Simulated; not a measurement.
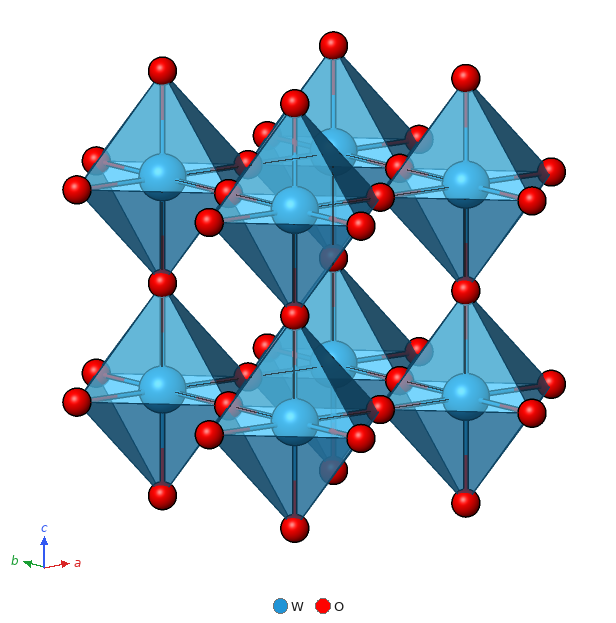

Shown here is a polyhedral view of the crystal, taken from a general direction. The parallelepiped is the conventional unit cell. Some neighbours outside the box are added.

WO3, space group Pm-3m (No. 221), a = 3.71 Å, b = 3.71 Å, c = 3.71 Å, α = 90.00°, β = 90.00°, γ = 90.00°.

Results below were computed with DFT PBE, scalar-relativistic, plane waves, PAW; the settings were a cutoff energy of 420 eV, k-mesh 8×8×8, Gaussian smearing of 0.02 eV, no spin polarisation.

Question: Is the electronic structure metallic or gapped?

Answer: A semiconductor at this level, with a gap of 0.76 eV on the k-mesh (the true edges may lie between mesh points, so the gap can be somewhat smaller).

Question: State the hydrostatic pressure.

Answer: The computed pressure is 27.1 GPa (compressed: it would expand).

Its origin is a structure listed in the Materials Project. The cell was then strained or its atoms displaced on purpose. It went into a calculation with the program.

At this level of theory the cell isn't at rest (compressed, at 27 GPa), so its distances can differ from those at equilibrium, the more so the softer the solid.

The PBE single point behind this (4 atoms in its input) took 1.8 s of wall time on one thread of Arm Neoverse V2. Launch command: `dft run input.yaml --threads 1 --pin off --max-ram 2560MiB --backend cpu --events-out ev --progress --plain --runs-dir out`. The host was shared, and the program was a development build.
